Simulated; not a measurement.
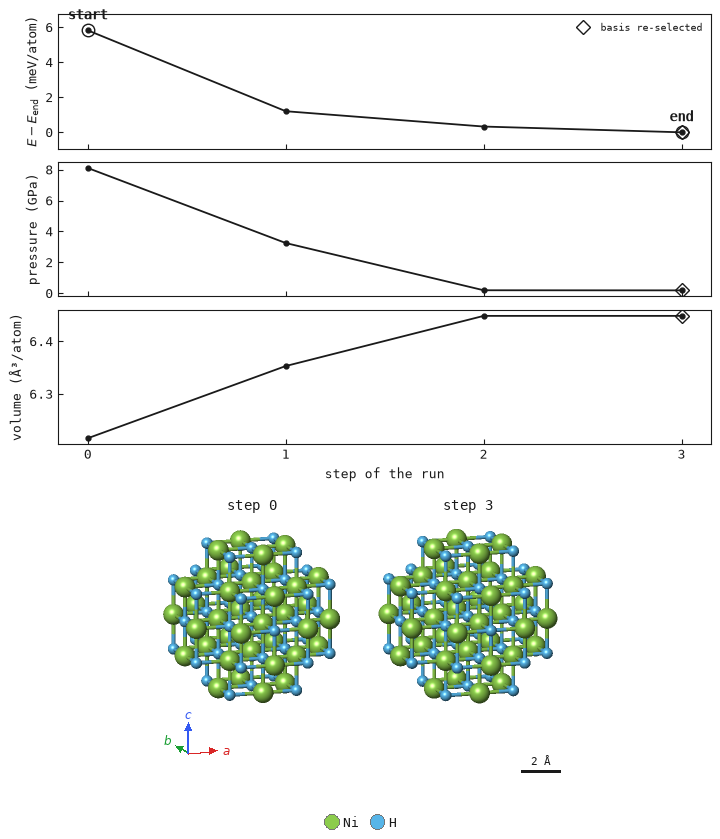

First and last geometry of a relaxation of crystalline NiH (built on the database_225 type) (coarse preliminary run), with the history of the run. The picture is a ball-and-stick view of the conventional cell (4 times the calculation's cell), seen slightly off an axis. Lengths and directions refer to the drawn axes.

Case: structure listed in a database for this formula (Fm-3m, No. 225).

Method: DFT PBE, scalar-relativistic, plane waves, PAW. Settings: plane-wave cutoff 420 eV; k-point mesh 8 × 8 × 8; occupations gaussian; smearing width 0.1 eV; no spin polarisation; cell and atoms relaxed; force threshold 0.04 eV/Å; at most 70 steps.

Q: Read the history and describe the run.

A: It converged. Over 2 accepted moves (3 points after the start) the energy falls by 5.8 meV per atom. All forces vanish by symmetry, so only the cell relaxes. The pressure goes from 8.11 to 0.19 GPa. At 1 point the geometry stayed and the basis and grid were re-selected for the new cell (energy shift of 0.3 meV per atom at most each time). The atoms keep their places relative to the cell (all moves are under 0.005 Å). The volume changes by +3.7 %, with a = b = c 3.677 → 3.723 Å (+1.2 %). Near-neighbour distances that change, for instance: H–Ni 1.839 → 1.861 Å. The space group stays Fm-3m (No. 225). Cost: 2.3 s on 1 thread of Arm Neoverse V2 (shared host), peak memory 0.26 GiB.
